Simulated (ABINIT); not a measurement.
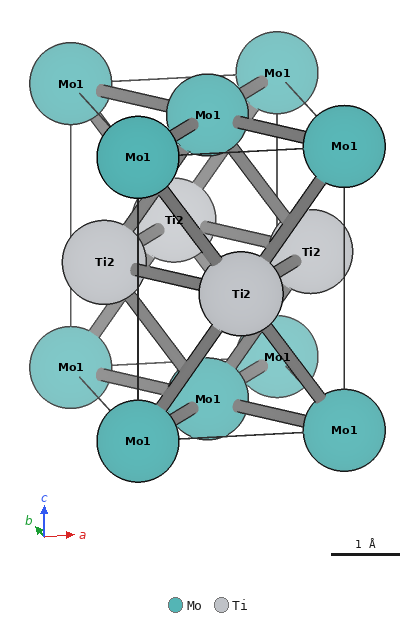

Fig. 1: The input geometry (ball-and-stick view of the cell 2 times as large as that of the calculation, set on its symmetry axes, seen slightly off an axis; atoms are numbered from 1 in the order of the input). Near neighbours in the crystal (not all of them lie inside the picture): Mo has 4 Mo at 2.81 Å and 4 Ti at 2.68 Å; Ti has 4 Mo at 2.68 Å and 4 Ti at 2.81 Å.

**Phonon calculation of TiMo (part 1 of 2)**

The run: phonon calculation of TiMo (Cmmm, 2 atoms in the cell). Method and program: Kohn-Sham DFT of a periodic cell, PBE, JTH PAW PBE v2.0, no spin polarisation (ABINIT 10.8.3).

The structure derives from a Materials Project entry.

Input file
```
# Datasets
ndtset 2

# Pseudopotentials
pp_dirpath "./"
pseudos "Mo.GGA_PBE-JTH.xml, Ti.GGA_PBE-JTH.xml"

# Structure
acell 2.8141972103 2.8141972103 4.35207615 Angstrom
rprim
     0.5583994413    -0.8295722174     0.0000000000
     0.5583994413     0.8295722174     0.0000000000
     0.0000000000     0.0000000000     1.0000000000
ntypat 2
znucl 42 22
natom 2
typat 1 2
chkprim 0
chksymtnons 0
tolsym 1.0e-6
xred
            0.0            0.0            0.0
            1/2            1/2            1/2

# Plane-wave basis
ecut 15.0
pawecutdg 30.0
pawxcdev 0
ecutsm 0.5

# k points
ngkpt 12 12 8
nshiftk 1
shiftk 0.0 0.0 0.0

# Exchange and correlation
ixc 11

# Bands and occupations
nband 21
occopt 3
tsmear 0.00367493

# SCF cycle
nstep 80

# Output
prteig 0
prtebands 0
prtwf 0
prtden 0
prtpot 0

# Dataset 1: ground state
kptopt1 1
tolvrs1 1.0e-11
prtwf1 1
tolwfr1 1.0e-14
nbdbuf1 4
nline1 6

# Dataset 2: response at q = 0 to atomic displacements
rfphon2 1
rfatpol2 1 2
rfdir2 1 1 1
getwfk2 1
kptopt2 2
nqpt2 1
qpt2 0.0 0.0 0.0
tolvrs2 1.0e-9
```

File mrgddb.in
```
merged_DDB
TiMo
2
runo_DS1_DDB
runo_DS2_DDB
```

File anaddb.abi
```
ddb_filepath "merged_DDB"
output_file "anaddb.abo"
outdata_prefix "ana"
asr 1
chneut 0
dipdip 0
dieflag 0
enunit 0
eivec 1
nph1l 1
qph1l 0.0 0.0 0.0 1.0
```

Launched with:
```bash
abinit run.abi > log 2>&1
mrgddb < mrgddb.in > mrgddb.log 2>&1
anaddb anaddb.abi > anaddb.log 2>&1
```

Output
```
.Version 10.8.3 of ABINIT
 DATASET    1 : space group Cm m m (# 65); Bravais oC (1-face-center ortho.)
================================================================================
 Values of the parameters that define the memory need for DATASET  1.
     intxc =       0    ionmov =       0      iscf =      17    lmnmax =      18
     lnmax =       6     mgfft =      30  mpssoang =       3    mqgrid =    3001
     natom =       2  nloc_mem =       2    nspden =       1   nspinor =       1
    nsppol =       1      nsym =       8    n1xccc =       1    ntypat =       2
    occopt =       3   xclevel =       2
       mpw =         609          nfft =       12000          nkpt =         215
 PAW method is used; the additional fine FFT grid is defined by:
   mgfftf=        45    nfftf =     40500
================================================================================
================================================================================

 DATASET    2 : space group Cm m m (# 65); Bravais oC (1-face-center ortho.)
================================================================================
 Values of the parameters that define the memory need for DATASET  2 (RF).
     intxc =       0      iscf =       7    lmnmax =      18     lnmax =       6
     mgfft =      30  mpssoang =       3    mqgrid =    3001     natom =       2
  nloc_mem =       2    nspden =       1   nspinor =       1    nsppol =       1
      nsym =       8    n1xccc =       1    ntypat =       2    occopt =       3
   xclevel =       2
      nfft =       12000          nkpt =         580
================================================================================
================================================================================

--------------------------------------------------------------------------------
------------- Echo of variables that govern the present computation ------------
--------------------------------------------------------------------------------
 -outvars: echo values of preprocessed input variables --------
            acell      5.3180619918E+00  5.3180619918E+00  8.2242320026E+00 Bohr
              amu      9.59400000E+01  4.78800000E+01
          chkprim           0
      chksymtnons           0
             ecut      1.50000000E+01 Hartree
           ecutsm      5.00000000E-01 Hartree
           getwfk1          0
           getwfk2          1
             iscf1         17
             iscf2          7
                       outvar_i_n : Printing only first  50 k-points.
              ixc          11
           jdtset        1    2
                       outvar_i_n : Printing only first  50 k-points.
           kptopt1          1
           kptopt2          2
         kptrlatt       12    0    0      0   12    0      0    0    8
          kptrlen      6.38167439E+01
            natom           2
            nband1         21
            nband2         21
           nbdbuf1          4
           nbdbuf2          2
           ndtset           2
            ngfft          20      20      30
          ngfftdg          30      30      45
             nkpt1        215
             nkpt2        580
            nline1          6
            nline2          4
             nqpt1          0
             nqpt2          1
            nstep          80
             nsym           8
           ntypat           2
                       prtocc : prtvol=0, do not print more k-points.
                       prtocc : prtvol=0, do not print more k-points.
           occopt           3
        optdriver1          0
        optdriver2          1
        pawecutdg      3.00000000E+01 Hartree
         pawxcdev           0
           prtden           0
        prtebands           0
           prteig           0
            prtwf1          1
            prtwf2          0
           rfphon1          0
           rfphon2          1
            rprim      5.5839944130E-01 -8.2957221740E-01  0.0000000000E+00
                       5.5839944130E-01  8.2957221740E-01  0.0000000000E+00
                       0.0000000000E+00  0.0000000000E+00  1.0000000000E+00
          spgroup          65
           tolsym      1.00000000E-06
           tolvrs1     1.00000000E-11
           tolvrs2     1.00000000E-09
           tolwfr1     1.00000000E-14
           tolwfr2     0.00000000E+00
           tsmear      3.67493000E-03 Hartree
            typat      1  2
           useylm           1
                       outvars : Printing only first  50 k-points.
           xangst      0.0000000000E+00  0.0000000000E+00  0.0000000000E+00
                       1.5714461499E+00  0.0000000000E+00  2.1760380750E+00
            xcart      0.0000000000E+00  0.0000000000E+00  0.0000000000E+00
                       2.9696028450E+00  0.0000000000E+00  4.1121160013E+00
             xred      0.0000000000E+00  0.0000000000E+00  0.0000000000E+00
                       5.0000000000E-01  5.0000000000E-01  5.0000000000E-01
            znucl       42.00000   22.00000

================================================================================

 chkinp: Checking input parameters for consistency, jdtset=   1.

 chkinp: Checking input parameters for consistency, jdtset=   2.

================================================================================
== DATASET  1 ==================================================================

--- !DatasetInfo
iteration_state: {dtset: 1, }
dimensions: {natom: 2, nkpt: 215, mband: 21, nsppol: 1, nspinor: 1, nspden: 1, mpw: 609, }
cutoff_energies: {ecut:  15.0, pawecutdg:  30.0, }
electrons: {nelect:   2.60000000E+01, charge:   0.00000000E+00, occopt:   3.00000000E+00, tsmear:   3.67493000E-03, }
meta: {optdriver: 0, ionmov: 0, optcell: 0, iscf: 17, paral_kgb: 0, }
...

 Exchange-correlation functional for the present dataset will be:
  GGA: Perdew-Burke-Ernzerhof functional - ixc=11
  J.P.Perdew, K.Burke, M.Ernzerhof, PRL 77, 3865 (1996)

 Real(R)+Recip(G) space primitive vectors, cartesian coordinates (Bohr,Bohr^-1):
 R(1)=  2.9696028 -4.4117165  0.0000000  G(1)=  0.1683727 -0.1133346  0.0000000
 R(2)=  2.9696028  4.4117165  0.0000000  G(2)=  0.1683727  0.1133346  0.0000000
 R(3)=  0.0000000  0.0000000  8.2242320  G(3)=  0.0000000  0.0000000  0.1215919
 Unit cell volume ucvol=  2.1549208E+02 bohr^3
 Angles (23,13,12)=  9.00000000E+01  9.00000000E+01  1.12109639E+02 degrees

 Coarse grid specifications (used for wave-functions):

 getcut: wavevector=  0.0000  0.0000  0.0000  ngfft=  20  20  30
         ecut(hartree)=     15.000   => boxcut(ratio)=   2.09226

 Fine grid specifications (used for densities):

 getcut: wavevector=  0.0000  0.0000  0.0000  ngfft=  30  30  45
         ecut(hartree)=     30.000   => boxcut(ratio)=   2.16986

--- Pseudopotential description ------------------------------------------------
- pspini: atom type   1  psp file is ./Mo.GGA_PBE-JTH.xml
 Pseudopotential format is: paw10
 basis_size (lnmax)=  6 (lmn_size= 18), orbitals=   0   0   1   1   2   2
 Spheres core radius: rc_sph= 2.20740211
 Shapefunction is SIN type: shapef(r)=[sin(pi*r/rshp)/(pi*r/rshp)]**2
 Radius for shape functions =  1.91008465
 Compensation charge density is not taken into account in XC energy/potential

- pspini: atom type   2  psp file is ./Ti.GGA_PBE-JTH.xml
 Pseudopotential format is: paw10
 basis_size (lnmax)=  6 (lmn_size= 18), orbitals=   0   0   1   1   2   2
 Spheres core radius: rc_sph= 2.30802695
 Shapefunction is BESSEL type: shapef(r,l)=aa(1,l)*jl(q(1,l)*r)+aa(2,l)*jl(q(2,l)*r)
 Radius for shape functions =  2.01037111
 Compensation charge density is not taken into account in XC energy/potential

   1.38326944E+03                                ecore*ucvol(ha*bohr**3)
--------------------------------------------------------------------------------

================================================================================

--- !BeginCycle
iteration_state: {dtset: 1, }
solver: {iscf: 17, nstep: 80, nline: 6, wfoptalg: 10, }
tolerances: {tolwfr: 1.00E-14, tolvrs: 1.00E-11, }
...

     iter   Etot(hartree)      deltaE(h)  residm     nres2
 ETOT  1  -125.28618474803    -1.253E+02 1.352E+01 7.815E+00
 ETOT  2  -127.52312979240    -2.237E+00 3.574E-03 5.228E+00
 ETOT  3  -127.50614395112     1.699E-02 3.070E-03 1.643E+00
 ETOT  4  -127.51503328469    -8.889E-03 1.110E-02 5.933E+00
 ETOT  5  -127.50164930125     1.338E-02 4.342E-03 1.398E-02
 ETOT  6  -127.50206735905    -4.181E-04 1.403E-05 8.613E-03
 ETOT  7  -127.50203942449     2.793E-05 1.767E-05 5.862E-03
 ETOT  8  -127.50202940675     1.002E-05 2.722E-06 2.876E-04
 ETOT  9  -127.50202879644     6.103E-07 9.439E-08 2.193E-06
 ETOT 10  -127.50202880740    -1.095E-08 6.119E-10 1.116E-06
 ETOT 11  -127.50202880497     2.429E-09 8.822E-10 5.172E-08
 ETOT 12  -127.50202880496     1.218E-11 1.266E-11 9.051E-09
 ETOT 13  -127.50202880494     1.850E-11 4.444E-12 1.522E-10
 ETOT 14  -127.50202880494    -1.251E-12 5.199E-14 1.639E-11
 ETOT 15  -127.50202880494    -3.695E-13 9.998E-15 2.034E-12

 At SCF step   15  max residual=  1.00E-14 < tolwfr=  1.00E-14 AND nres2   =  2.03E-12 < tolvrs=  1.00E-11 =>converged.

 Cartesian components of stress tensor (hartree/bohr^3)
  sigma(1 1)= -5.82369688E-05  sigma(3 2)=  0.00000000E+00
  sigma(2 2)=  6.89478860E-07  sigma(3 1)=  0.00000000E+00
  sigma(3 3)=  1.34338471E-05  sigma(2 1)=  0.00000000E+00

--- !ResultsGS
iteration_state: {dtset: 1, }
comment   : Summary of ground state results
lattice_vectors:
- [  2.9696028,  -4.4117165,   0.0000000, ]
- [  2.9696028,   4.4117165,   0.0000000, ]
- [  0.0000000,   0.0000000,   8.2242320, ]
lattice_lengths: [   5.31806,    5.31806,    8.22423, ]
lattice_angles: [ 90.000,  90.000, 112.110, ] # degrees, (23, 13, 12)
lattice_volume:   2.1549208E+02
convergence: {deltae: -3.695E-13, res2:  2.034E-12, residm:  9.998E-15, diffor: null, }
etotal    :  -1.27502029E+02
entropy   :   0.00000000E+00
fermie    :   3.86155780E-01
cartesian_stress_tensor: # hartree/bohr^3
- [ -5.82369688E-05,   0.00000000E+00,   0.00000000E+00, ]
- [  0.00000000E+00,   6.89478860E-07,   0.00000000E+00, ]
- [  0.00000000E+00,   0.00000000E+00,   1.34338471E-05, ]
pressure_GPa:   4.3262E-01
xred      :
- [  0.0000E+00,   0.0000E+00,   0.0000E+00, Mo]
- [  5.0000E-01,   5.0000E-01,   5.0000E-01, Ti]
cartesian_forces: # hartree/bohr
- [ -0.00000000E+00,  -0.00000000E+00,  -0.00000000E+00, ]
- [ -0.00000000E+00,  -0.00000000E+00,  -0.00000000E+00, ]
force_length_stats: {min:   0.00000000E+00, max:   0.00000000E+00, mean:   0.00000000E+00, }
...

 Integrated electronic density in atomic spheres:
 ------------------------------------------------
 Atom  Sphere_radius  Integrated_density
    1        2.20740         11.29097683
    2        2.30803         10.27999486

================================================================================

 ----iterations are completed or convergence reached----

 Mean square residual over all n,k,spin=   51.084E-16; max=  99.982E-16
 reduced coordinates (array xred) for    2 atoms
       0.000000000000      0.000000000000      0.000000000000
       0.500000000000      0.500000000000      0.500000000000
 rms dE/dt=  0.0000E+00; max dE/dt=  0.0000E+00; dE/dt below (all hartree)
    1       0.000000000000      0.000000000000      0.000000000000
    2       0.000000000000      0.000000000000      0.000000000000

 cartesian coordinates (angstrom) at end:
    1      0.00000000000000     0.00000000000000     0.00000000000000
    2      1.57144614993954     0.00000000000000     2.17603807500000

 cartesian forces (hartree/bohr) at end:
    1     -0.00000000000000    -0.00000000000000    -0.00000000000000
    2     -0.00000000000000    -0.00000000000000    -0.00000000000000
 frms,max,avg= 0.0000000E+00 0.0000000E+00   0.000E+00  0.000E+00  0.000E+00 h/b

 cartesian forces (eV/Angstrom) at end:
    1     -0.00000000000000    -0.00000000000000    -0.00000000000000
    2     -0.00000000000000    -0.00000000000000    -0.00000000000000
 frms,max,avg= 0.0000000E+00 0.0000000E+00   0.000E+00  0.000E+00  0.000E+00 e/A
 length scales=  5.318061991761  5.318061991761  8.224232002595 bohr
              =  2.814197210300  2.814197210300  4.352076150000 angstroms
 Fermi (or HOMO) energy (hartree) =   0.38616   Average Vxc (hartree)=  -0.44065
 Eigenvalues (hartree) for nkpt= 215  k points:
 kpt#   1, nband= 21, wtk=  0.00087, kpt=  0.0000  0.0000  0.0000 (reduced coord)
  -1.83250   -1.68359   -0.88658   -0.86740   -0.86154   -0.80345   -0.80267   -0.80022
   0.15418    0.24798    0.32501    0.37969    0.38681    0.42178    0.46963    0.47125
   0.47671    0.48934    0.49727    0.57899    0.80453
      occupation numbers for kpt#   1
   2.00000    2.00000    2.00000    2.00000    2.00000    2.00000    2.00000    2.00000
   2.00000    2.00000    2.00000    1.70656    0.91097    0.00012    0.00000    0.00000
   0.00000    0.00000    0.00000    0.00000    0.00000
 prteigrs : prtvol=0 or 1, do not print more k-points.
```

Cost: the PBE phonon run behind this took 12 min of wall time on one thread of Intel Xeon Platinum 8581C (Emerald Rapids). The host was shared, so the time is rough.
